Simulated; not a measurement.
# TiRu: a changed input and its effect

System: TiRu (Pm-3m, 2 atoms in the cell).
Method of run A: DFT, PBEsol, all-electron LAPW, scalar-relativistic, no spin polarisation.

The structure derives from an entry of the Crystallography Open Database. Text and figures count atoms from 1; the logs count them from 0 in places.

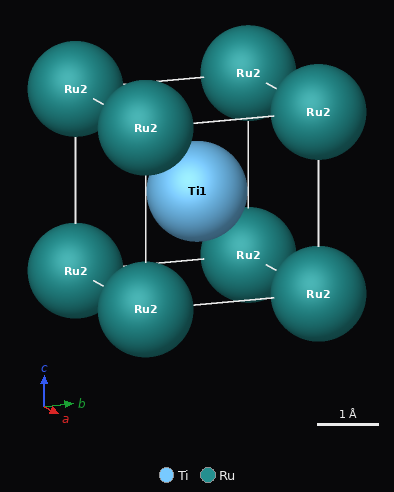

**Figure 1.** The starting structure (spheres-only view of the cell of the calculation, seen slightly off an axis; atoms are numbered from 1 in the order of the input).

**Input file, run A**
```yaml
crystal:
  lattice:
    - [3.067, 0.0, 0.0]
    - [0.0, 3.067, 0.0]
    - [0.0, 0.0, 3.067]
  atoms:
    - { symbol: Ti, position: [0.5, 0.5, 0.5] }
    - { symbol: Ru, position: [0.0, 0.0, 0.0] }
kpoints:
  mp_grid: { grid: [11, 11, 11] }
scf:
  occupations: { method: fermi_dirac, width: 0.05 }
hamiltonian:
  xc: pbesol
  pseudopotentials: { kind: all_electron, lapw: { basis_error: 0.001 } }
output:
  forces: true
  stress: true
relax:
  f_tol: 0.005
  max_steps: 80
  cell: {}
```

Launched with:
```bash
dft run input.yaml --threads 1 --pin off --max-ram 2048MiB --backend cpu --events-out ev --progress --plain --runs-dir out
```

Hardware: 1 thread of Arm Neoverse V1, 24 GiB of memory available, shared host.

**Output, shortened to warnings, some set-up lines, iterations and results (run A)**
```
Basis set: ecut = 286.5619083372829 eV, 305 PW (Γ), exchange–correlation at level 2
Symmetry: 48 space group operations
k-points: 56 of 1331
Initial density: superposition of atomic densities (chi_scale 0.1, normalization cell, long waves kept (reshape's long-wave potential 0.00 eV rms))
[...]
SCF iter   1: F=—  HF=-146443.418510 eV  |F-HF|=—  |Δ(HF+E_count)|=         —  Δρ=7.30e-2  dr2=1.81e0  ethr=4.12e-3  ⟨swp⟩=2.0  Hψ=9532  notcnv=0
SCF iter   2: F=—  HF=-146443.993171 eV  |F-HF|=—  |Δ(HF+E_count)|=   5.75e-1  Δρ=1.02e-1  dr2=5.41e0  ethr=4.12e-3  ⟨swp⟩=2.1  Hψ=4410  notcnv=0  recentre
SCF iter   3: F=—  HF=-146442.263277 eV  |F-HF|=—  |Δ(HF+E_count)|=    1.73e0  Δρ=3.16e-2  dr2=2.84e-1  ethr=4.12e-3  ⟨swp⟩=2.0  Hψ=4370  notcnv=0
SCF iter   4: F=—  HF=-146442.093909 eV  |F-HF|=—  |Δ(HF+E_count)|=   1.69e-1  Δρ=9.46e-3  dr2=2.47e-2  ethr=5.62e-5  ⟨swp⟩=2.0  Hψ=7890  notcnv=0
SCF iter   5: F=—  HF=-146442.092618 eV  |F-HF|=—  |Δ(HF+E_count)|=         —  Δρ=5.13e-3  dr2=9.95e-3  ethr=5.62e-5  ⟨swp⟩=2.0  Hψ=4546  notcnv=0
[... 32 lines ...]
relax step   4: F+E_penalty+E_count = -146442.10018314 eV  Δ(F+E_penalty+E_count) = -7.877e-6 eV  max|allowed force component| = 7.067e-31 eV/Å  Δτ_max = 0.0000 Å  P = -0.002 …
SCF iter   1: F=—  HF=-146442.100183 eV  |F-HF|=—  |Δ(HF+E_count)|=         —  Δρ=8.44e-6  dr2=3.55e-8  ethr=3.62e-11  ⟨swp⟩=4.4  Hψ=8176  notcnv=0
SCF iter   2: F=-146442.100184 eV  HF=-146442.100184 eV  |F-HF|=5.60e-8  |Δ(HF+E_count)|=   3.13e-7  Δρ=4.91e-6  dr2=9.75e-9  ethr=3.62e-11  ⟨swp⟩=3.0  Hψ=4619  notcnv=0
SCF 5 converged in 2 iterations: F = -146442.100184 eV  dr2 = 9.75e-9
relax step   5: F+E_penalty+E_count = -146442.10018359 eV  Δ(F+E_penalty+E_count) = -4.543e-7 eV  max|allowed force component| = 1.446e-30 eV/Å  Δτ_max = 0.0000 Å  P = -0.001 …
basis re-selected at this cell: Δ(F+E_penalty+E_count) = -4.543e-7 eV, ΔP = +0.001 GPa vs the last step (what re-selecting the basis moved, after the strain that the cell walked since its last selection, with what the two solves' SCF thresholds leave and, on support functions, any second-order …
SCF converged after 2 iterations
Free energy (F): -146442.100184 eV
Harris-Foulkes:  -146442.100184 eV  (|F-HF|=5.60e-8)
Internal energy: -146442.094474 eV  (E = F + TS)
E sigma→0 (E₀):  -146442.097329 eV
Entropy (-TS):   -0.005710 eV (-2.855 meV/atom)
Fermi energy:    20.952026 eV
--- Per-component energies (eV) ---
  E_band       = -5180.267947
  E_kinetic    = 151566.839789
  E_xc         = -4701.412538
  E_electrostatic = -293307.521725  (all electrons and nuclei)
  E_smearing   = -0.005710  (= −TS)
  E_closure    = 0.000000  (closes the sum)
  E_atoms      = -146423.201134  (free atoms, spherical and without spin; not in F)
  Σ components = -146442.100184   (vs F -146442.100184, Δ=0.00e0)
  Basis errors (estimates in eV, not in F): energy 2.2e-4 per atom: plane waves 1.8e-4 (9.8e-5 summed), levels above the bands 3.7e-20, relativity 2.0e-8, radial functions 3.7e-5, core shells 1.5e-6; eigenvalues (radial functions only) 1.1e-6; not estimated: angular momenta, meshes, grids; target …
--- Forces (eV/Å), atoms counted from 1 ---
  atom   1  Ti     0.00000000    -0.00000000    -0.00000000
  atom   2  Ru     0.00000000     0.00000000    -0.00000000
  max |Σ_I F_I| component: 1.97e-30 eV/Å
--- Stress (GPa, compression-positive) ---
       -0.000788       0.000000       0.000000
        0.000000      -0.000788       0.000000
        0.000000       0.000000      -0.000788
  P = ⅓ Tr σ = -0.0008 GPa (-0.008 kbar)
--- Relaxed structure (4 steps of the walk, 4 accepted, 1 SCFs on fresh bases) ---
  F+E_penalty+E_count = -146442.10018359 eV   max|allowed force component| = 1.446e-30 eV/Å   (the final SCF, on the basis selected at the relaxed cell)
  cell:  # Å, volume = 28.2574 Å³
    - [3.0458660262422184, -1.9459917146412697e-34, -4.473774766649516e-34]
    - [6.219148778750448e-35, 3.0458660262422184, -9.62964972193618e-35]
    - [-5.115751414778595e-34, -9.62964972193618e-35, 3.045866026242219]
  atoms:
    - { symbol: Ti, position: [0.49999999999999994, 0.49999999999999994, 0.49999999999999994] }
[...]
```

The input of run B differs as follows (lines with − go, lines with + come):
```diff
-  occupations: { method: fermi_dirac, width: 0.05 }
+  occupations: { method: tetrahedron }
+  max_displacement: 0.5
```

How does run B compare with run A?

The energy of run B (smearing taken to zero) is 0.7 meV per atom lower, which measures how much it depends on this numerical setting. The number of SCF iterations is the same.

**Output, shortened to warnings, some set-up lines, iterations and results (run B)**
```
Warning: relax: with tetrahedron occupations the Hellmann–Feynman forces and the energy need not agree along the walk (scf.occupations.method in the input reference, under Limitations); prefer a smearing scheme for the relaxation and re-run the relaxed geometry with tetrahedron occupations for the final energies/DOS
Warning: output.forces, output.stress, relax.cell or npt_langevin: where a Kohn–Sham band that disperses or a degenerate level is filled in part under the method tetrahedron, the forces or the stress that this run publishes need not agree with its energy (scf.occupations.method in the input reference, under Limitations); prefer a smearing scheme for the forces or the stress
Basis set: ecut = 286.5619083372829 eV, 305 PW (Γ), exchange–correlation at level 2
Symmetry: 48 space group operations
k-points: 56 of 1331
Initial density: superposition of atomic densities (chi_scale 0.1, normalization cell, long waves kept (reshape's long-wave potential 0.00 eV rms))
[...]
SCF iter   1: F=—  HF=-146443.415920 eV  |F-HF|=—  |Δ(HF+E_count)|=         —  Δρ=7.32e-2  dr2=1.80e0  ethr=4.09e-3  ⟨swp⟩=2.0  Hψ=9532  notcnv=0
SCF iter   2: F=—  HF=-146443.973851 eV  |F-HF|=—  |Δ(HF+E_count)|=   5.58e-1  Δρ=1.02e-1  dr2=5.39e0  ethr=4.09e-3  ⟨swp⟩=2.1  Hψ=4413  notcnv=0  recentre
SCF iter   3: F=—  HF=-146442.260667 eV  |F-HF|=—  |Δ(HF+E_count)|=    1.71e0  Δρ=3.15e-2  dr2=2.78e-1  ethr=4.09e-3  ⟨swp⟩=2.0  Hψ=4370  notcnv=0
SCF iter   4: F=—  HF=-146442.090954 eV  |F-HF|=—  |Δ(HF+E_count)|=   1.70e-1  Δρ=9.57e-3  dr2=2.48e-2  ethr=5.64e-5  ⟨swp⟩=2.0  Hψ=8166  notcnv=0
SCF iter   5: F=—  HF=-146442.091825 eV  |F-HF|=—  |Δ(HF+E_count)|=         —  Δρ=4.96e-3  dr2=9.32e-3  ethr=5.64e-5  ⟨swp⟩=2.0  Hψ=4817  notcnv=0
[... 32 lines ...]
relax step   4: F+E_penalty+E_count = -146442.09872609 eV  Δ(F+E_penalty+E_count) = -4.203e-5 eV  max|allowed force component| = 1.709e-30 eV/Å  Δτ_max = 0.0000 Å  P = -0.004 …
SCF iter   1: F=—  HF=-146442.098726 eV  |F-HF|=—  |Δ(HF+E_count)|=         —  Δρ=7.14e-6  dr2=2.54e-8  ethr=3.54e-11  ⟨swp⟩=4.3  Hψ=8060  notcnv=0  reapply=1
SCF iter   2: F=-146442.098723 eV  HF=-146442.098723 eV  |F-HF|=4.23e-8  |Δ(HF+E_count)|=   3.05e-6  Δρ=4.34e-6  dr2=7.74e-9  ethr=3.54e-11  ⟨swp⟩=3.0  Hψ=4996  notcnv=0
SCF 5 converged in 2 iterations: F = -146442.098723 eV  dr2 = 7.74e-9
relax step   5: F+E_penalty+E_count = -146442.09872317 eV  Δ(F+E_penalty+E_count) = +2.924e-6 eV  max|allowed force component| = 9.861e-31 eV/Å  Δτ_max = 0.0000 Å  P = -0.003 …
basis re-selected at this cell: Δ(F+E_penalty+E_count) = +2.924e-6 eV, ΔP = +0.001 GPa vs the last step (what re-selecting the basis moved, after the strain that the cell walked since its last selection, with what the two solves' SCF thresholds leave and, on support functions, any second-order …
SCF converged after 2 iterations
Stability not checked: this state was not tested for a lower state beside it, because cold or Methfessel-Paxton smearing, or corrected tetrahedra, fill the levels in a way that the test cannot read (fill_not_monotonic; see scf.lower_state_search)
Free energy (F): -146442.098723 eV
Harris-Foulkes:  -146442.098723 eV  (|F-HF|=4.23e-8)
Internal energy: -146442.098723 eV  (E = F + TS)
E sigma→0 (E₀):  -146442.098723 eV
Fermi energy:    20.911949 eV
--- Per-component energies (eV) ---
  E_band       = -5181.664400
  E_kinetic    = 151566.852659
  E_xc         = -4701.352398
  E_electrostatic = -293307.598984  (all electrons and nuclei)
  E_smearing   = -0.000000  (= −TS)
  E_closure    = 0.000000  (closes the sum)
  E_atoms      = -146423.201134  (free atoms, spherical and without spin; not in F)
  Σ components = -146442.098723   (vs F -146442.098723, Δ=0.00e0)
  Basis errors (estimates in eV, not in F): energy 2.2e-4 per atom: plane waves 1.8e-4 (9.8e-5 summed), levels above the bands 0.0e0, relativity 2.0e-8, radial functions 3.6e-5, core shells 1.4e-6; eigenvalues (radial functions only) 1.1e-6; not estimated: angular momenta, meshes, grids; target …
--- Forces (eV/Å), atoms counted from 1 ---
  atom   1  Ti     0.00000000     0.00000000    -0.00000000
  atom   2  Ru    -0.00000000     0.00000000     0.00000000
  max |Σ_I F_I| component: 2.24e-30 eV/Å
--- Stress (GPa, compression-positive) ---
       -0.003334       0.000000       0.000000
        0.000000      -0.003334      -0.000000
        0.000000      -0.000000      -0.003334
  P = ⅓ Tr σ = -0.0033 GPa (-0.033 kbar)
--- Relaxed structure (4 steps of the walk, 4 accepted, 1 SCFs on fresh bases) ---
  F+E_penalty+E_count = -146442.09872317 eV   max|allowed force component| = 9.861e-31 eV/Å   (the final SCF, on the basis selected at the relaxed cell)
  cell:  # Å, volume = 28.2918 Å³
    - [3.047101636767509, 1.925929944387236e-34, -1.6049416203226966e-34]
    - [2.0864241064195054e-34, 3.047101636767509, -4.81482486096809e-35]
[...]
```

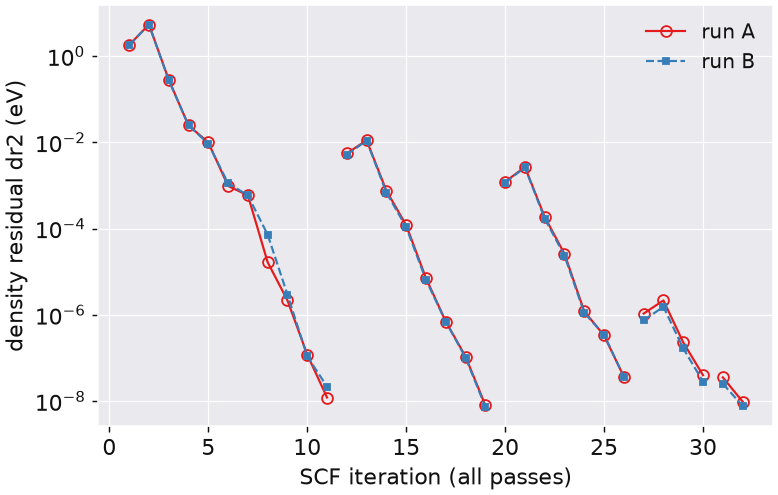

**Figure 2.** Convergence of the two runs: density residual dr2 against the SCF iteration. A break in a curve parts two SCF passes. Run A takes 32 iterations in all, and run B takes 32.

**The two runs side by side**

```csv
quantity,run A,run B
outcome,converged,converged
free energy per atom (eV),−73221.0501,−73221.0494
"energy per atom, smearing taken to zero (eV)",−73221.0487,−73221.0494
pressure (GPa),0.00,0.00
volume per atom (Å³),14.13,14.15
largest force (eV/Å),0.000,0.000
SCF iterations,32,32
irreducible k-points,56,56
wall time (shared host),50 s,51 s
```

For run B: Warnings: forces and stress from tetrahedron occupations may miss the slope of the energy.
